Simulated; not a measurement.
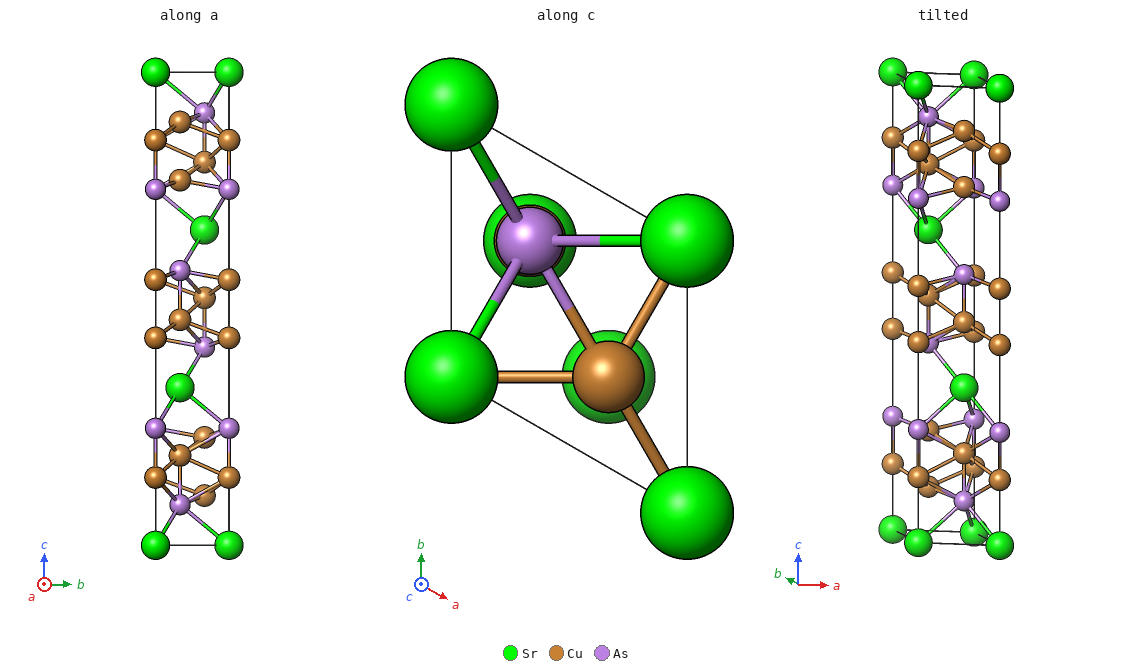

We look at a ball-and-stick model of the crystal along the a axis, along the c axis and slightly off an axis. The conventional unit cell is outlined; an atom on or near a face, edge or corner is repeated at each equivalent position.

Contacts drawn as bonds: As–Cu up to 3.09 Å, As–Sr up to 3.97 Å, Cu–Cu up to 2.82 Å (cut-off distances).

### Read off the composition.

SrCu4As2. The cell holds 3 Sr, 12 Cu, 6 As, counting shared atoms by their share.

### Which of the Bravais lattices applies?

Rhombohedral (trigonal R) lattice; the crystal system is trigonal.

### Describe the connectivity.

With all bonds counted the structure is a three-dimensional framework. Leaving out the bonds to Sr, what remains is Cu2As layers parallel to (001).

Starting structure: a structure as deposited in the Crystallography Open Database. Earlier steps of the study may have refined or changed the cell and positions. A calculation with the program used it as input.

The run behind this (7 atoms in its input) took 4.4 min (wall time) on 4 threads (processor not recorded). The program was a development build.
